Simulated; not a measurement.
Start from this file.

```yaml
crystal:
  lattice:
    - [3.14742, 0.00000, 0.00000]
    - [-1.57371, 2.72575, 0.00000]
    - [0.00000, 0.00000, 19.13392]
  atoms:
    - { symbol: W, position: [0.00000, 0.00000, 0.00023] }
    - { symbol: S, position: [0.33333, 0.66667, 0.25167] }
    - { symbol: S, position: [0.66667, 0.33333, 0.08211] }
    - { symbol: W, position: [0.66667, 0.33333, 0.33356] }
    - { symbol: S, position: [0.00000, 0.00000, 0.58500] }
    - { symbol: S, position: [0.33333, 0.66667, 0.41544] }
    - { symbol: W, position: [0.33333, 0.66667, 0.66690] }
    - { symbol: S, position: [0.66667, 0.33333, 0.91833] }
    - { symbol: S, position: [0.00000, 0.00000, 0.74877] }
```

What would you see if this were drawn?

Answer. Composition: WS2. Space group R3m (No. 160), lattice rhombohedral (trigonal R). With Z = 3, the cell contains 3 W, 6 S. Each W is bonded to six S in a trigonal prismatic arrangement at 2.40 Å. About every S there are three W in a trigonal pyramidal arrangement at 2.40 Å. Some metal-metal contacts may not be counted. The contacts within bonding distance build WS2 layers parallel to (001).

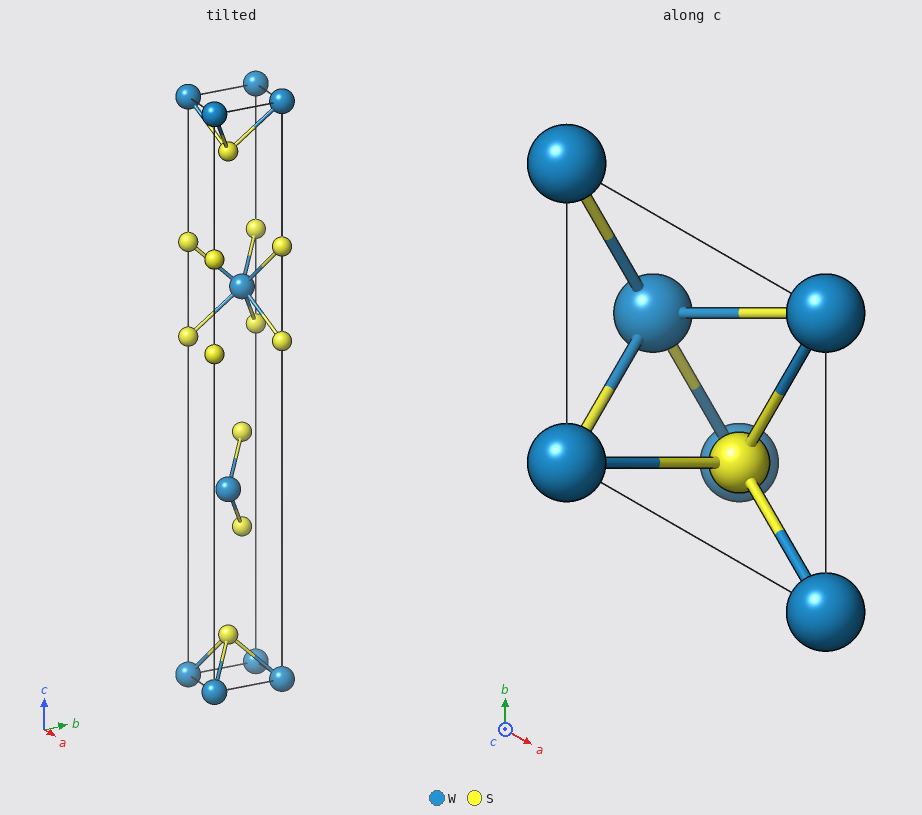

The crystal in a ball-and-stick representation, seen slightly off an axis and along the c axis. The conventional unit cell is drawn as a box. Colours: tungsten blue, sulfur yellow.

Starting structure: a structure listed in the Materials Project, with elements exchanged, so it need not be a known form of the compound. The final geometry of a relaxation with the program, DFT PBEsol, scalar-relativistic, plane waves, PAW is shown.

A run of the PBEsol cell relaxation behind this (3 atoms in its input) took 1.9 min (wall time) on one thread of virtual AMD Turin (Zen 5), with a peak memory of 0.54 GiB. Command: `dft run input.yaml --threads 1 --pin off --max-ram 2560MiB --backend cpu --events-out ev --progress --plain --runs-dir out`. The host was shared with other jobs. The program was a development build.
